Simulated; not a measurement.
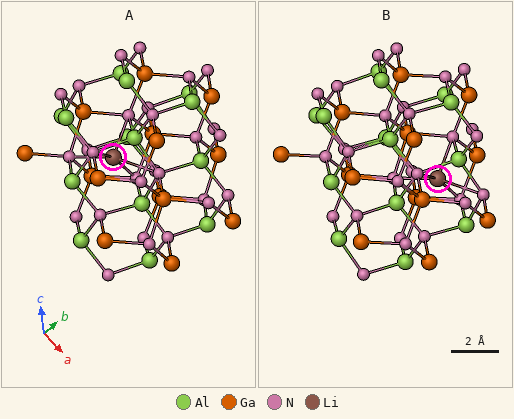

The two relaxed end points of a path for a defect cell of composition LiAl4Ga4N8 (17 atoms in the cell). Style: ball-and-stick. Shown: the atoms within 5.2 Å of the middle of the path, slightly off an axis. The moving atom is ringed, with any periodic copies. Bonds to atoms that aren't drawn are left out.

Method: DFT PBE, scalar-relativistic, plane waves, PAW.

The input:
```yaml
crystal:
  lattice:
    - [1.5861104019, -2.7472238026, 5.1427755772]
    - [1.5861104019, -2.7472238026, -5.1427755772]
    - [3.1722208039, 5.4944476051, 0.0]
  atoms:
    - { symbol: Al, position: [0.998257697, 0.0068597227, 0.5034260638] }
    - { symbol: Al, position: [0.5099336813, 0.5137327917, 0.5219767641] }
    - { symbol: Al, position: [0.9992455545, -0.0190087057, -0.0054836563] }
    - { symbol: Al, position: [0.5152141061, 0.4969596537, -0.0054866763] }
    - { symbol: Ga, position: [0.8991707886, 0.4206418924, 0.3333348556] }
    - { symbol: Ga, position: [0.4143794104, 0.9358540962, 0.333331811] }
    - { symbol: Ga, position: [0.9155765622, 0.4097665249, 0.823650518] }
    - { symbol: Ga, position: [0.4222044115, 0.915824173, 0.8363393211] }
    - { symbol: "N", position: [0.7112769867, 0.6167869363, 0.3373215417] }
    - { symbol: "N", position: [0.2222240077, 0.1277385108, 0.3373226649] }
    - { symbol: "N", position: [0.7336788949, 0.6037449828, 0.8357311449] }
    - { symbol: "N", position: [0.2284067064, 0.1098044099, 0.8365220761] }
    - { symbol: "N", position: [0.8101622482, 0.1869454678, 0.4954210581] }
    - { symbol: "N", position: [0.3102950992, 0.6888493706, 0.497452838] }
    - { symbol: "N", position: [0.824112318, 0.1797912908, -0.0011890477] }
    - { symbol: "N", position: [0.3207121417, 0.676386918, -0.0011909821] }
    - { symbol: Li, position: [0.2181528044, 0.4577847188, 0.1742458576] }
basis:
  ecutwfc: 420
  xc_grid: 2
kpoints:
  mp_grid: { grid: [2, 2, 2], shift: [0.5, 0.5, 0.5] }
hamiltonian:
  xc: pbe
scf:
  occupations: { method: gaussian, width: 0.02 }
output:
  forces: true
neb:
  images: 3
  f_tol: 0.05
  max_iterations: 70
  order_check: false
  final_atoms:
    - { symbol: Al, position: [1.0082439723, 0.0120430828, 0.5219767641] }
    - { symbol: Al, position: [0.4965663411, 0.5051683668, 0.5034260638] }
    - { symbol: Al, position: [1.0135250494, -0.0047292108, -0.0054836563] }
    - { symbol: Al, position: [0.49755367, 0.4792992176, -0.0054866763] }
    - { symbol: Ga, position: [0.9126929633, 0.4341640671, 0.3333348556] }
    - { symbol: Ga, position: [0.3974777148, 0.9189524006, 0.333331811] }
    - { symbol: Ga, position: [0.9205151482, 0.4141349096, 0.8363393211] }
    - { symbol: Ga, position: [0.4138839931, 0.9080739558, 0.823650518] }
    - { symbol: "N", position: [0.7205346053, 0.6260445549, 0.3373215417] }
    - { symbol: "N", position: [0.2095841541, 0.1150986572, 0.3373226649] }
    - { symbol: "N", position: [0.7267176663, 0.6081153697, 0.8365220761] }
    - { symbol: "N", position: [0.2319861621, 0.10205225, 0.8357311449] }
    - { symbol: "N", position: [0.8086034675, 0.1871577388, 0.497452838] }
    - { symbol: "N", position: [0.3084755903, 0.6852588099, 0.4954210581] }
    - { symbol: "N", position: [0.8190196615, 0.1746986343, -0.0011890477] }
    - { symbol: "N", position: [0.3224220999, 0.6780968762, -0.0011909821] }
    - { symbol: Li, position: [0.7164611388, 0.9560930533, 0.1742458576] }
```

Command:
```bash
dft run input.yaml --threads 4 --pin off --max-ram 8192MiB --backend cpu --events-out ev --progress --plain --runs-dir out
```

> What barrier does the band find between them, and by what path?

The barrier is about 0.99 eV in both directions, with image 2 at the top; the ends have the same energy. The Li atom travels furthest, 3.16 Å from end to end, along [1 1 0], on a path that bends up to 0.43 Å away from the straight line. At the highest image its nearest neighbour (N) is 1.82 Å away, against 1.91 Å at the start, and the surrounding atoms stand up to 0.45 Å off the mean of their end positions. The band converged in 19 iterations, with a climbing image at the top.

Energies of the converged images:

```
image  path (Å)  E (eV)
    0      0.00   0.000
    1      0.78   0.524
    2      1.57   0.987
    3      2.69   0.855
    4      3.82   0.000
```

The geometry at the top of the path:

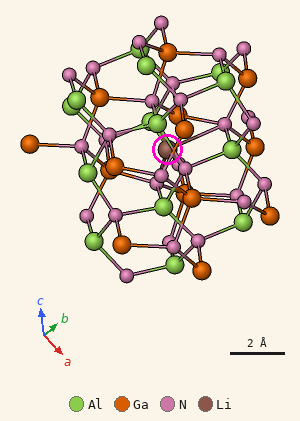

Limits of the set-up: the cell has an odd number of electrons but was run without spin polarisation; the k-point mesh may be coarse for a cell with partly filled bands; the periodic images lie only 6.0 Å apart, so the values are limited by the cell's size.

The run took 96 s on 4 threads of Intel(R) Xeon(R) Platinum 8259CL CPU @ 2.50GHz (Skylake/Cascade Lake), on a shared host, peak memory 0.86 GiB.
